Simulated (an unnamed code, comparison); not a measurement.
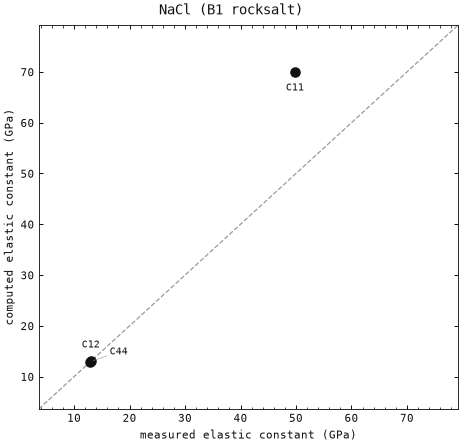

Comparison of calculated and measured values of the elastic constant for NaCl (B1 rocksalt), space group Fm-3m (No. 225). The dashed line marks perfect agreement.

The measurement: earlier experiment; bulk crystal.

Where a cell is printed it is the start; the values come from the cell relaxed at the level named.

The mean deviation, computed less measured, is 6.80 GPa and the mean absolute deviation 6.80 GPa; every computed value is too high. The largest miss is that of C11: 70.05 computed against 49.80 GPa measured. The values, computed (measured): C11 70.05 (49.80); C12 13.05 (13.00); C44 12.91 (12.80).

Computed with the unnamed code: density functional and related methods for the ideal system with static nuclei, beside a published experiment.

measurement temperature 300 K; method LDA; wave cutoff 420 eV; k mesh 8x8x8.

The given structure:
```
CELL_PARAMETERS angstrom
0.00000 2.81000 2.81000
2.81000 0.00000 2.81000
2.81000 2.81000 0.00000
ATOMIC_POSITIONS crystal
Na 0.00000 0.00000 0.00000
Cl 0.50000 0.50000 0.50000
```

Caveats: measured value quoted from an earlier experiment; about the measurement of C11: Literature value at room temperature; same elastic constant; room-temperature measurement against static calculation; about the measurement of C12: Literature value at room temperature; same elastic constant; room-temperature measurement against static calculation; about the measurement of C44: Literature value at room temperature; same elastic constant; room-temperature measurement against static calculation.

Notes kept with the whole set of runs made for this paper; some concern runs or levels that aren't shown here:
- Warning in the output of PBE, cutoff lowered to 240 eV elastic on 8×8×8: Warning: basis.ecutwfc = 240 eV is below the records' recommended 420 eV, and the density's cutoff is lower with it unless basis.ecutrho_ratio is high enough to keep the records' density cutoff: compare with a run at a higher cutoff
- The PBE, cutoff lowered to 240 eV energy-volume fit is poor and is not used.
- The levels marked 'coarse k mesh' or 'cutoff lowered' are unconverged on purpose, to show what the saving costs.
- The runs used are flagged as follows: the cutoff lies below the one recommended for the datasets (PBE, cutoff lowered to 240 eV elastic on 8×8×8).
- A check of the database entry that serves as start cell says: an axis about 0.4 % short against later determinations. It is no reference to that extent; relaxed levels don't depend on it.
- Finished on this crystal but giving none of the quantities compared: G0W0 on PBE, dielectric-dependent PBE0, r2SCANh, LC-wPBE.

Timing: 14 of the runs behind this (unnamed code; inputs of 2 atoms) took 1.2 to 16 s of wall time each (median 3.9 s), on 1 to 4 threads of various Arm Neoverse and Intel Xeon processors. Of these: PBE cell relaxation (3 runs), 1.2 to 5 s each on one thread; LDA cell relaxation, 2.5 s on one thread; PBE+D3(BJ) cell relaxation, 2.8 s on one thread; r2SCAN cell relaxation, 4 s on one thread; LDA elastic-constant run, 8.4 s on one thread; r2SCAN elastic-constant run, 16 s on one thread. Launch command of the longest: `dft run input.yaml --threads 1 --pin off --max-ram 2560MiB --backend cpu --events-out ev --progress --plain --runs-dir out`. The times give a sense of scale, and aren't a controlled comparison. The hosts were shared, and the unnamed code was a development build.
